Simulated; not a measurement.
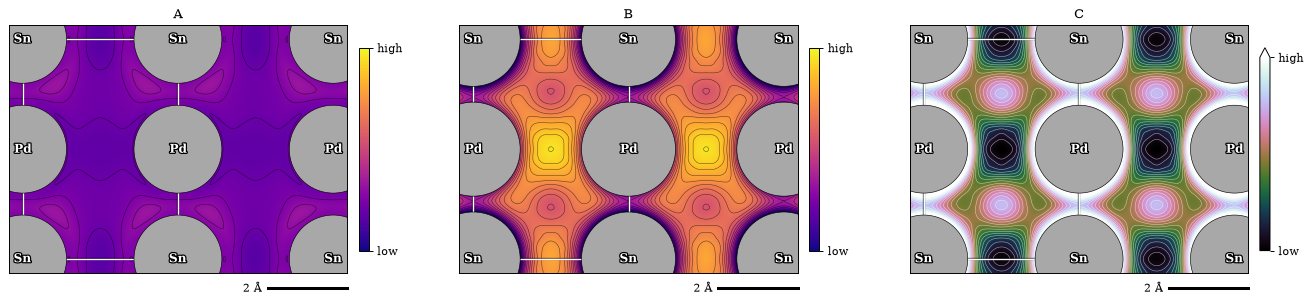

SnPd$_{3}$: 3 fields on the (110) plane of the conventional cell, with unlabelled colour scales. Grey discs cover the atomic cores.

Space group Pm-3m; changed on purpose from its base cell (volume × 0.91); computed pressure about 18 GPa in this cell.

Method: DFT PBE, scalar-relativistic, plane waves, PAW.

```cif
data_structure
_symmetry_space_group_name_H-M 'P 1'
_symmetry_Int_Tables_number 1
_cell_length_a 3.9144
_cell_length_b 3.9144
_cell_length_c 3.9144
_cell_angle_alpha 90.000
_cell_angle_beta 90.000
_cell_angle_gamma 90.000
_cell_volume 59.98
loop_
_atom_site_label
_atom_site_type_symbol
_atom_site_fract_x
_atom_site_fract_y
_atom_site_fract_z
_atom_site_occupancy
Sn1 Sn 0.00000 0.00000 0.00000 1
Pd1 Pd 0.50000 0.50000 0.00000 1
Pd2 Pd 0.00000 0.50000 0.50000 1
Pd3 Pd 0.50000 0.00000 0.50000 1
```

Q: Match the panels to the quantities (electron localisation function, electrostatic potential energy of an electron and valence pseudo-density).

A: Panel A: electron localisation function. Panel B: electrostatic potential energy of an electron (low next to the atoms, rising into the space between them). Panel C: valence pseudo-density. From the grid: Sn–Pd (2.77 Å): the density is about 0.31 e/Å³ at the midpoint; the ELF is about 0.25 at the midpoint; no localised pair shows between them.

Cost: the PBE single point behind this (4 atoms in its input) took 8.9 s of wall time on one thread (processor not recorded). Command: `dft run input.yaml --threads 1 --pin off --max-ram 2560MiB --backend cpu --events-out ev --progress --plain --runs-dir out`. The program was a development build.
